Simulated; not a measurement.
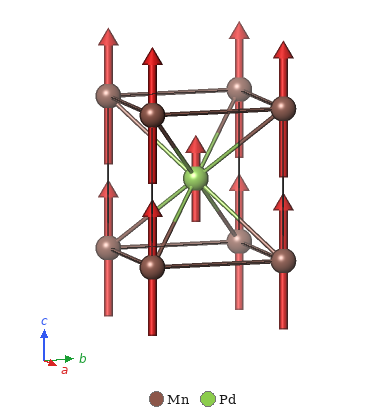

This ball-and-stick model is shown slightly off an axis. The wireframe shows the simulation cell. Arrows are the site magnetic moments above 0.25 μB; longer means larger, and red and blue are up and down (without spin-orbit coupling the axis itself is arbitrary).

This is the state reached for MnPd. Method used: DFT PBE, scalar-relativistic, plane waves, PAW. It ran with plane-wave cutoff 420 eV, k-points on a 14×14×12 grid, Gaussian smearing of 0.1 eV, collinear spins.

Name the magnetic order and give the moments.

Ferromagnetic (within this cell). Site moments: 1 Mn +3.9 μB and 1 Pd +0.4 μB. The net spin moment of the whole cell is 4.4 μB.

Origin of the cell: a structure listed in the Materials Project. Later steps of the study changed the cell or its atoms. An electronic-structure calculation with the program was run on it.

At this level of theory the cell isn't at rest (compressed, at 10 GPa), so its distances can differ from those at equilibrium, the more so the softer the solid, and its magnetic state may change on relaxation.

The PBE single point behind this (2 atoms in its input) needed 17 s on one thread (processor not recorded). The program was a development build.
